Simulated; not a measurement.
# Geometry relaxation, with input and output: V₄N (part 2 of 2)

Continued. System: V₄N (slab, 5 atoms in the cell). Method: DFT PBEsol, scalar-relativistic, plane waves, PAW, no spin polarisation; cutoff 420 eV, 12×12×1 k-mesh, Gaussian smearing of 0.1 eV. The structure derives from an entry of the Crystallography Open Database. The input holds or restrains some coordinates. It belongs to a series of runs on one base structure; here: N put at a top V site.

Geometry of the input (Å; fractional positions):
```
2.5624  0.0000  0.0000
-0.8541  2.4159  0.0000
0.0000  0.0000  25.2767
V  0.5000  0.5000  0.3363
V  0.0000  0.0000  0.4191
V  0.5000  0.5000  0.5010
V  0.0000  0.0000  0.5791
N  0.0000  0.0000  0.6678
```

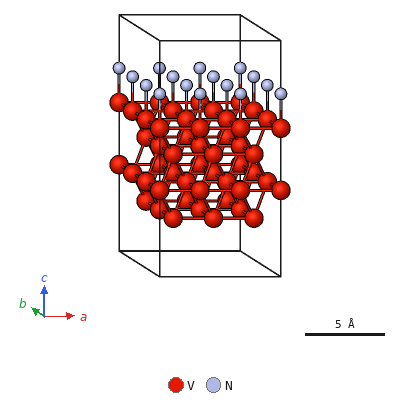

The starting structure (ball-and-stick view of the 3 × 3 repeat of the cell, with the vacuum cut short, seen slightly off an axis). An atom can appear more than once, as a periodic image.

**Output, continued**
```
SCF iter   1: F=—  HF=-11916.415540 eV  |F-HF|=—  |Δ(HF+E_count)|=         —  Δρ=5.07e-2  dr2=2.75e1  ethr=3.10e-3  p=-0.101 e·Å  D=-1.16e-1 V/Å  ΔV_dip=2.94 eV  dr2_dipole=7.75e0  V_vac-E_F(+/−)=7.81/4.87 eV  ⟨swp⟩=5.7  Hψ=4892  notcnv=0  defer=14
efield: sawtooth ramp at fractional position 0.9520 (handed on by an earlier solve), width 0.1000; the density the first Hamiltonian is built on has a dipole p = -0.101 e·Å; the dipole correction subtracts the counter field D = -1.16e-1 V/Å, which shifts the + side's vacuum level by +2.94 eV against the − side's; the planar-averaged density in the ramp window peaks in size at 6.9e-6 e/Å³
preconditioner: auto → LDOS  [metal: Δε(μ)=0.002 eV  Ē_g=3.897 eV  σ=0.100 eV  W_gap=0.01  n_scr=18 (ndim 8)  ℏωp=14.8 eV  f_vac=0.562  D(μ)=7.37/eV (n_scr^D=66)  β→1.0]
SCF iter   2: F=—  HF=-11916.002276 eV  |F-HF|=—  |Δ(HF+E_count)|=   4.13e-1  Δρ=3.14e-2  dr2=2.09e0  ethr=3.10e-3  p=-0.112 e·Å  D=-1.30e-1 V/Å  ΔV_dip=3.28 eV  dr2_dipole=3.79e-2  V_vac-E_F(+/−)=8.20/4.92 eV  ⟨swp⟩=2.3  Hψ=2652  notcnv=0  defer=45
SCF iter   3: F=—  HF=-11915.735203 eV  |F-HF|=—  |Δ(HF+E_count)|=   2.67e-1  Δρ=5.86e-3  dr2=7.89e-2  ethr=3.10e-3  p=-0.101 e·Å  D=-1.17e-1 V/Å  ΔV_dip=2.95 eV  dr2_dipole=1.33e-2  V_vac-E_F(+/−)=7.89/4.93 eV  ⟨swp⟩=2.0  Hψ=2419  notcnv=0  defer=37
SCF iter   4: F=—  HF=-11915.742294 eV  |F-HF|=—  |Δ(HF+E_count)|=   7.09e-3  Δρ=2.46e-3  dr2=1.82e-2  ethr=1.38e-4  p=-0.102 e·Å  D=-1.18e-1 V/Å  ΔV_dip=2.99 eV  dr2_dipole=4.39e-5  V_vac-E_F(+/−)=7.94/4.95 eV  ⟨swp⟩=2.4  Hψ=2555  notcnv=0  defer=39
SCF iter   5: F=—  HF=-11915.743313 eV  |F-HF|=—  |Δ(HF+E_count)|=   1.02e-3  Δρ=6.93e-4  dr2=1.05e-3  ethr=3.19e-5  p=-0.103 e·Å  D=-1.19e-1 V/Å  ΔV_dip=3.00 eV  dr2_dipole=3.75e-5  V_vac-E_F(+/−)=7.95/4.95 eV  ⟨swp⟩=2.0  Hψ=1917  notcnv=0  defer=39
SCF iter   6: F=—  HF=-11915.743610 eV  |F-HF|=—  |Δ(HF+E_count)|=   2.97e-4  Δρ=1.95e-4  dr2=6.63e-5  ethr=1.85e-6  p=-0.103 e·Å  D=-1.19e-1 V/Å  ΔV_dip=3.01 eV  dr2_dipole=5.89e-7  V_vac-E_F(+/−)=7.95/4.94 eV  ⟨swp⟩=2.2  Hψ=2190  notcnv=0  defer=39
SCF iter   7: F=-11915.743623 eV  HF=-11915.743638 eV  |F-HF|=1.55e-5  |Δ(HF+E_count)|=   2.86e-5  Δρ=8.30e-5  dr2=2.05e-5  ethr=1.16e-7  p=-0.103 e·Å  D=-1.19e-1 V/Å  ΔV_dip=3.01 eV  dr2_dipole=4.27e-6  V_vac-E_F(+/−)=7.95/4.94 eV  ⟨swp⟩=12.0  Hψ=6852  notcnv=0
SCF 4 converged in 7 iterations: F = -11915.743623 eV  dr2 = 2.05e-5
relax step   4: F+E_penalty+E_count = -11915.74362284 eV  Δ(F+E_penalty+E_count) = -1.695e-1 eV  max|allowed force component| = 2.302e-1 eV/Å  Δτ_max = 0.1932 Å  (7 SCF iters, dr2 threshold 1.00e-4 eV, accepted)
iter 1 solved again at ethr=2.81e-4 eV; its pass at ethr=3.10e-3 eV (dr2=1.60e-1 eV) is discarded
SCF iter   1: F=—  HF=-11915.751321 eV  |F-HF|=—  |Δ(HF+E_count)|=         —  Δρ=3.64e-3  dr2=1.61e-1  ethr=2.81e-4  p=-0.103 e·Å  D=-1.19e-1 V/Å  ΔV_dip=3.01 eV  dr2_dipole=2.29e-2  V_vac-E_F(+/−)=7.96/4.95 eV  ⟨swp⟩=1.0  Hψ=4211  notcnv=0  defer=39
efield: sawtooth ramp at fractional position 0.9520 (handed on by an earlier solve), width 0.1000; the density the first Hamiltonian is built on has a dipole p = -0.103 e·Å; the dipole correction subtracts the counter field D = -1.19e-1 V/Å, which shifts the + side's vacuum level by +3.01 eV against the − side's; the planar-averaged density in the ramp window peaks in size at 8.7e-6 e/Å³
preconditioner: auto → LDOS  [metal: Δε(μ)=0.002 eV  Ē_g=3.997 eV  σ=0.100 eV  W_gap=0.01  n_scr=18 (ndim 8)  ℏωp=14.8 eV  f_vac=0.560  D(μ)=6.62/eV (n_scr^D=50)  β→1.0]
SCF iter   2: F=—  HF=-11915.748110 eV  |F-HF|=—  |Δ(HF+E_count)|=   3.21e-3  Δρ=1.45e-3  dr2=1.19e-2  ethr=2.81e-4  p=-0.103 e·Å  D=-1.20e-1 V/Å  ΔV_dip=3.02 eV  dr2_dipole=3.10e-3  V_vac-E_F(+/−)=7.97/4.95 eV  ⟨swp⟩=1.5  Hψ=1520  notcnv=0  defer=39
SCF iter   3: F=—  HF=-11915.747022 eV  |F-HF|=—  |Δ(HF+E_count)|=   1.09e-3  Δρ=5.50e-4  dr2=1.26e-3  ethr=2.10e-5  p=-0.103 e·Å  D=-1.20e-1 V/Å  ΔV_dip=3.02 eV  dr2_dipole=3.58e-6  V_vac-E_F(+/−)=7.97/4.95 eV  ⟨swp⟩=3.1  Hψ=2844  notcnv=0  defer=39
SCF iter   4: F=—  HF=-11915.746768 eV  |F-HF|=—  |Δ(HF+E_count)|=   2.54e-4  Δρ=1.79e-4  dr2=1.21e-4  ethr=2.22e-6  p=-0.103 e·Å  D=-1.19e-1 V/Å  ΔV_dip=3.01 eV  dr2_dipole=7.02e-8  V_vac-E_F(+/−)=7.96/4.95 eV  ⟨swp⟩=2.4  Hψ=2145  notcnv=0  defer=39
SCF iter   5: F=—  HF=-11915.746764 eV  |F-HF|=—  |Δ(HF+E_count)|=   3.78e-6  Δρ=3.15e-5  dr2=4.99e-6  ethr=2.13e-7  p=-0.103 e·Å  D=-1.19e-1 V/Å  ΔV_dip=3.01 eV  dr2_dipole=5.59e-8  V_vac-E_F(+/−)=7.96/4.95 eV  ⟨swp⟩=2.1  Hψ=2195  notcnv=0  defer=39
iter 6 did not close the SCF: its close was put off until two iterations running show no level that it waits for move by more than its bar (scf_convergence_deferred on its scf_iter line)
SCF iter   6: F=-11915.746765 eV  HF=-11915.746765 eV  |F-HF|=4.02e-7  |Δ(HF+E_count)|=   8.29e-7  Δρ=1.18e-5  dr2=2.85e-7  ethr=5.81e-9  p=-0.103 e·Å  D=-1.19e-1 V/Å  ΔV_dip=3.01 eV  dr2_dipole=3.17e-10  V_vac-E_F(+/−)=7.96/4.95 eV  ⟨swp⟩=10.7  Hψ=6917  notcnv=0
SCF iter   7: F=-11915.746765 eV  HF=-11915.746765 eV  |F-HF|=6.45e-8  |Δ(HF+E_count)|=   4.88e-7  Δρ=4.62e-6  dr2=6.06e-8  ethr=4.99e-10  p=-0.103 e·Å  D=-1.19e-1 V/Å  ΔV_dip=3.01 eV  dr2_dipole=3.50e-9  V_vac-E_F(+/−)=7.96/4.95 eV  ⟨swp⟩=2.1  Hψ=4644  notcnv=0
SCF 5 converged in 7 iterations: F = -11915.746765 eV  dr2 = 6.06e-8
relax step   5: F+E_penalty+E_count = -11915.74676515 eV  Δ(F+E_penalty+E_count) = -3.142e-3 eV  max|allowed force component| = 3.924e-2 eV/Å  Δτ_max = 0.0252 Å  (7 SCF iters, dr2 threshold 3.31e-6 eV, accepted)
SCF iter   1: F=—  HF=-11915.747175 eV  |F-HF|=—  |Δ(HF+E_count)|=         —  Δρ=1.02e-3  dr2=8.60e-3  ethr=3.66e-4  p=-0.103 e·Å  D=-1.19e-1 V/Å  ΔV_dip=3.01 eV  dr2_dipole=5.56e-4  V_vac-E_F(+/−)=7.97/4.96 eV  ⟨swp⟩=1.6  Hψ=2241  notcnv=0  defer=1
efield: sawtooth ramp at fractional position 0.9520 (handed on by an earlier solve), width 0.1000; the density the first Hamiltonian is built on has a dipole p = -0.103 e·Å; the dipole correction subtracts the counter field D = -1.19e-1 V/Å, which shifts the + side's vacuum level by +3.01 eV against the − side's; the planar-averaged density in the ramp window peaks in size at 7.0e-6 e/Å³
preconditioner: auto → LDOS  [metal: Δε(μ)=0.011 eV  Ē_g=4.002 eV  σ=0.100 eV  W_gap=0.06  n_scr=18 (ndim 8)  ℏωp=14.8 eV  f_vac=0.560  D(μ)=6.57/eV (n_scr^D=50)  β→1.0]
SCF iter   2: F=—  HF=-11915.746998 eV  |F-HF|=—  |Δ(HF+E_count)|=   1.77e-4  Δρ=3.88e-4  dr2=7.91e-4  ethr=1.51e-5  p=-0.103 e·Å  D=-1.19e-1 V/Å  ΔV_dip=3.02 eV  dr2_dipole=2.48e-4  V_vac-E_F(+/−)=7.97/4.95 eV  ⟨swp⟩=1.1  Hψ=1854  notcnv=0
SCF iter   3: F=—  HF=-11915.746951 eV  |F-HF|=—  |Δ(HF+E_count)|=   4.70e-5  Δρ=2.11e-4  dr2=1.84e-4  ethr=1.39e-6  p=-0.103 e·Å  D=-1.19e-1 V/Å  ΔV_dip=3.01 eV  dr2_dipole=8.35e-6  V_vac-E_F(+/−)=7.96/4.95 eV  ⟨swp⟩=3.0  Hψ=2853  notcnv=0
SCF iter   4: F=—  HF=-11915.746923 eV  |F-HF|=—  |Δ(HF+E_count)|=   2.75e-5  Δρ=6.23e-5  dr2=1.29e-5  ethr=3.22e-7  p=-0.103 e·Å  D=-1.19e-1 V/Å  ΔV_dip=3.01 eV  dr2_dipole=1.99e-8  V_vac-E_F(+/−)=7.96/4.95 eV  ⟨swp⟩=2.1  Hψ=2038  notcnv=0
SCF iter   5: F=—  HF=-11915.746881 eV  |F-HF|=—  |Δ(HF+E_count)|=   4.21e-5  Δρ=1.48e-5  dr2=1.03e-6  ethr=2.26e-8  p=-0.103 e·Å  D=-1.19e-1 V/Å  ΔV_dip=3.01 eV  dr2_dipole=2.96e-8  V_vac-E_F(+/−)=7.96/4.95 eV  ⟨swp⟩=2.1  Hψ=2276  notcnv=0
SCF iter   6: F=-11915.746882 eV  HF=-11915.746882 eV  |F-HF|=1.91e-7  |Δ(HF+E_count)|=   5.56e-7  Δρ=3.76e-6  dr2=2.28e-8  ethr=1.75e-10  p=-0.103 e·Å  D=-1.19e-1 V/Å  ΔV_dip=3.01 eV  dr2_dipole=7.61e-11  V_vac-E_F(+/−)=7.96/4.95 eV  ⟨swp⟩=8.4  Hψ=7713  notcnv=0
SCF 6 converged in 6 iterations: F = -11915.746882 eV  dr2 = 2.28e-8
relax step   6: F+E_penalty+E_count = -11915.74688181 eV  Δ(F+E_penalty+E_count) = -1.167e-4 eV  max|allowed force component| = 3.324e-3 eV/Å  Δτ_max = 0.0068 Å  (6 SCF iters, accepted)
```

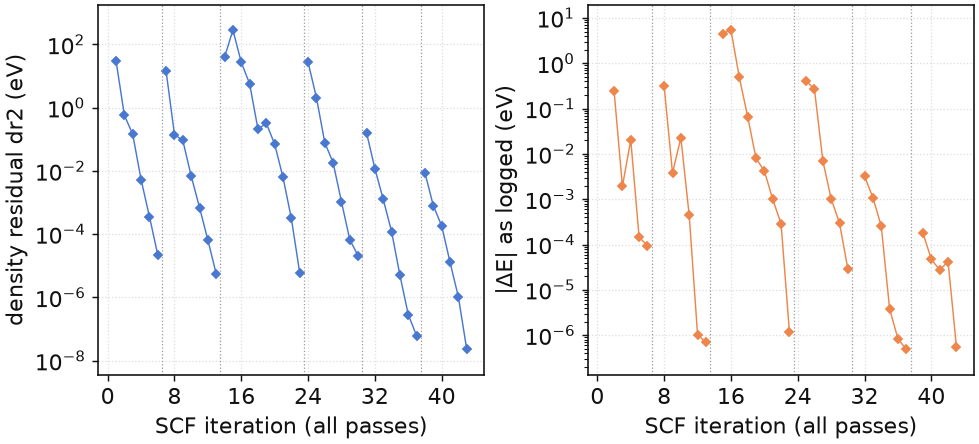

Convergence of the self-consistent field: density residual dr2 and size of the energy change against the SCF iteration. The dotted lines part the SCF passes of the relaxation: geometry steps, rejected trials and re-solves on a re-selected basis. The 6 passes take 6 to 10 iterations each, 43 in all.

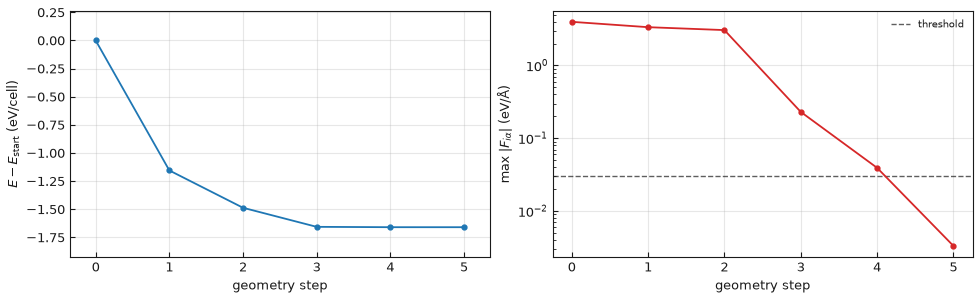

Progress of the restrained relaxation, step by step (the first geometry is step 0 here and step 1 in the log).

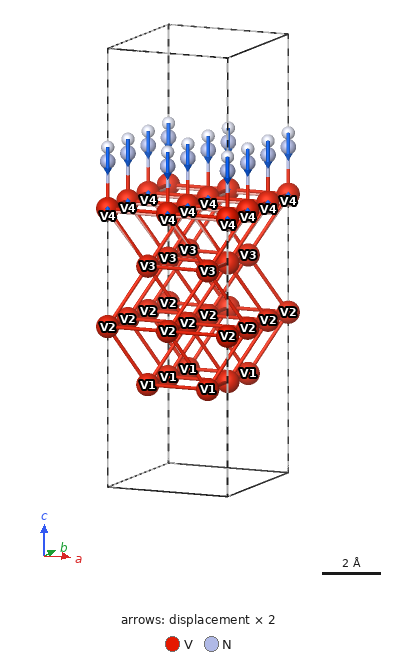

Start (faint) and end (solid) with the displacements as blue arrows, magnified 2 times (ball-and-stick view of the 2 × 3 repeat of the cell, with the vacuum cut short, seen slightly off an axis). The energy falls by 1.659 eV per cell of the calculation in 5 geometry steps. Largest force component left free by the constraints: 4 eV/Å at the start, 0.0033 eV/Å at the end. The largest move is that of N5, 0.49 Å. Largest moves by element: N 0.49 Å, V 0.09 Å. The cell doesn't change. Among the contacts that change: V4–N5 2.240 → 1.656 Å, V3–V4 2.467 → 2.549 Å, V2–V3 2.546 → 2.537 Å. (Atoms are counted from 1 in the order of the input.)

```
SCF converged after 6 iterations
Free energy (F): -11915.746882 eV
Harris-Foulkes:  -11915.746882 eV  (|F-HF|=1.91e-7)
Internal energy: -11915.714031 eV  (E = F + TS)
E sigma→0 (E₀):  -11915.730457 eV
Entropy (-TS):   -0.032851 eV (-6.570 meV/atom)
Fermi energy:    2.024923 eV
Dipole field:    D = -0.119111 V/Å  (p = -0.103001 e·Å, saw-weighted, corrected)
Work function:   Φ+ = 7.9636 eV   Φ− = 4.9529 eV
Levels:          The Fermi level and band energies are counted from a zero that moves with the ramp; work functions are not
--- Per-component energies (eV) ---
  E_band       = -1350.040685
  E_kinetic    = 1471.302168
  E_local      = -85965.354261  (includes V_loc(G=0)·N_el)
  E_nonlocal   = -125.173415
  E_hartree    = 42408.118930
  E_xc         = -574.418251
  E_vxc        = -731.375473  (∫ρ·V_xc dr)
  E_paw        = -4469.270817  (= ΣΔE_a)
  E_vpaw       = -811.249527  (= ΣTr[D̂ρ^β])
  E_aug_tail   = 0.001124  (compensation charges beyond the density's cutoff)
  E_efield     = 0.006134  (sawtooth field / dipole correction)
  E_vefield    = -4.416238  (∫n·V_field dr)
  E_ewald      = 35338.447542
  E_core_change = 0.626815  (= ΣΔE_core)
  E_smearing   = -0.032851  (= −TS)
  E_closure    = 0.000000  (closes the sum)
  Σ components = -11915.746882   (vs F -11915.746882, Δ=0.00e0)
--- Forces (eV/Å), atoms counted from 1 ---
  atom   1  V      0.00000000    -0.00000000     0.33207880
  atom   2  V     -0.00000000    -0.00000000    -0.33131180
  atom   3  V     -0.00000000     0.00000000    -0.00156901
  atom   4  V     -0.00000000    -0.00000000    -0.00250993
  atom   5  N      0.00000000     0.00000000     0.00332441
  max |Σ_I F_I| component: 1.25e-5 eV/Å
--- Band table (eV; the first three rows and the last of 43) ---
  k-point 0: bands = ["-61.5528", "-61.4362", "-61.2760", "-61.0984", "-35.8073", "-35.5815", "-35.2135", "-35.1657", "-35.0990", "-34.9587", "-34.9136", "-34.8542", "-34.7876", "-34.7731", "-34.6978", "-34.6124", "-11.5327", "-4.2356", "-2.9781", "-1.6617", "-1.3931", "-0.1665", "0.8401", "1.2403", "1.6623", "1.7871", "1.9902", "2.2363", "2.3024", "2.5717", "2.7380", "2.8600", "3.5278", "4.0014", "4.0593"]
  k-point 1: bands = ["-61.5439", "-61.4266", "-61.2702", "-61.0914", "-35.7897", "-35.5793", "-35.2495", "-35.1876", "-35.0931", "-34.9854", "-34.9351", "-34.8655", "-34.8140", "-34.7955", "-34.7245", "-34.6347", "-11.4432", "-4.0268", "-2.7858", "-1.4703", "-1.2335", "-0.1140", "0.8640", "1.2550", "1.6294", "1.6948", "1.8121", "2.1351", "2.2641", "2.4479", "2.6167", "2.8449", "3.3762", "3.9731", "4.1262"]
  k-point 2: bands = ["-61.5196", "-61.4000", "-61.2545", "-61.0724", "-35.7416", "-35.5796", "-35.3465", "-35.2713", "-35.1136", "-35.0234", "-34.9952", "-34.9392", "-34.8697", "-34.8174", "-34.8124", "-34.6562", "-11.1862", "-3.4390", "-2.2700", "-0.9767", "-0.8412", "0.0269", "0.8373", "0.9500", "1.2712", "1.5030", "1.8107", "1.8375", "1.9538", "2.3245", "2.5563", "2.8483", "3.6227", "3.9321", "4.0633"]
  k-point 42: bands = ["-61.3466", "-61.2216", "-61.0963", "-60.9058", "-35.8598", "-35.7336", "-35.5656", "-35.5329", "-35.5150", "-35.4563", "-35.4377", "-35.3654", "-35.1915", "-35.0845", "-35.0416", "-34.8875", "-9.0221", "-2.2127", "-1.1541", "-1.0022", "-0.8483", "-0.5843", "-0.3092", "0.2378", "0.2438", "1.1949", "1.2812", "1.8228", "2.6250", "3.7620", "3.9080", "4.1419", "4.4201", "5.0526", "5.8859"]
--- Relaxed structure (6 steps of the walk, 6 accepted, 0 SCFs on fresh bases) ---
  F+E_penalty+E_count = -11915.74688181 eV   max|allowed force component| = 3.324e-3 eV/Å
  atoms:
    - { symbol: V, position: [0.49999999999999994, 0.49999999999999994, 0.3362783655] }
    - { symbol: V, position: [0.0, 0.0, 0.4190513481] }
    - { symbol: V, position: [0.49999999999999994, 0.49999999999999994, 0.5006064371038326] }
    - { symbol: V, position: [5.915374210683037e-18, -5.0218249083849e-30, 0.5827374768034367] }
    - { symbol: N, position: [-3.202538501450826e-17, 2.7183213606866336e-29, 0.6482606107870532] }
```

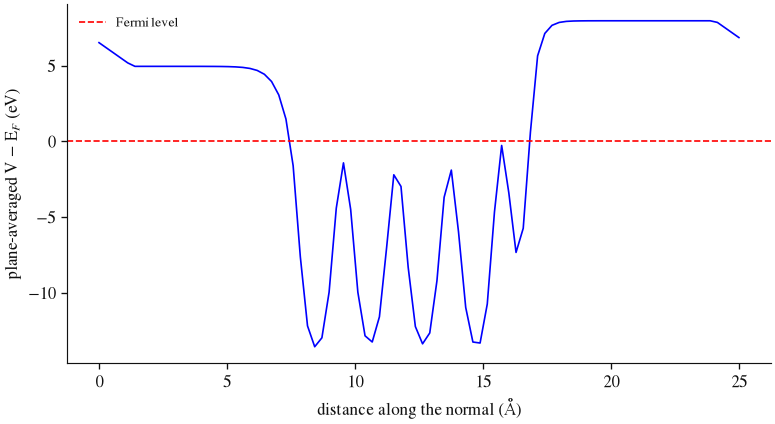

Plane average of the electrostatic potential energy of an electron across the cell, from the Fermi level. The vacuum level lies 7.96 eV above the Fermi level on the upper side and 4.95 eV on the lower.

The PBEsol relaxation behind this (5 atoms in its input) needed 2.9 min of wall time on one thread (processor not recorded). The program was a development build.
